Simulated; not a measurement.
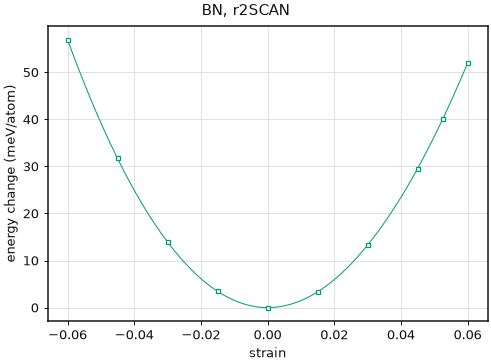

Figure. Energy change against strain for BN, space group F-43m (No. 216).

The energy rises on both sides of the starting structure, which is therefore the lowest of these points. The energy change is 56.96 meV/atom at strain −0.0600 and 51.94 meV/atom at 0.0600; the lowest computed point is at strain 0.0000 (0.00 meV/atom). The slope of stress against strain at the start, which at zero pressure is the clamped-ion constant C33, is 824 GPa. The tensile stress at start is −0.035 GPa.

Calculation: homogeneous strain of a crystal along one Voigt pattern with engineering shear, fractional coordinates fixed, by plane-wave density functional theory with PAW datasets, free energies less that of the undisturbed cell; scalar-relativistic. Level: r2SCAN, no spin polarisation.

wave cutoff 500 eV; k mesh 12×12×12; occupations Gaussian; smearing width 0.05 eV; k shift (0, 0, 0) (mesh steps); start relaxed; strain pattern (0, 0, 1, 0, 0, 0) (xx yy zz yz xz xy with engineering shear).

Structure:
```yaml
crystal:
  lattice:
    - [0.00000, 1.80481, 1.80481]
    - [1.80481, 0.00000, 1.80481]
    - [1.80481, 1.80481, 0.00000]
  atoms:
    - { symbol: B, position: [0.00000, 0.00000, 0.00000] }
    - { symbol: N, position: [0.75000, 0.75000, 0.75000] }
```

Time and hardware: 10 of the runs behind this (r2SCAN single point; inputs of 2 atoms) needed 0.91 to 2.4 s of wall time each (median 1.8 s), on one thread of Intel Xeon 6975P-C (Granite Rapids). Launch command: `dft run input.yaml --threads 1 --pin off --max-ram 2560MiB --backend cpu --events-out ev --progress --plain --runs-dir out`. The hosts were shared, and the program was a development build.
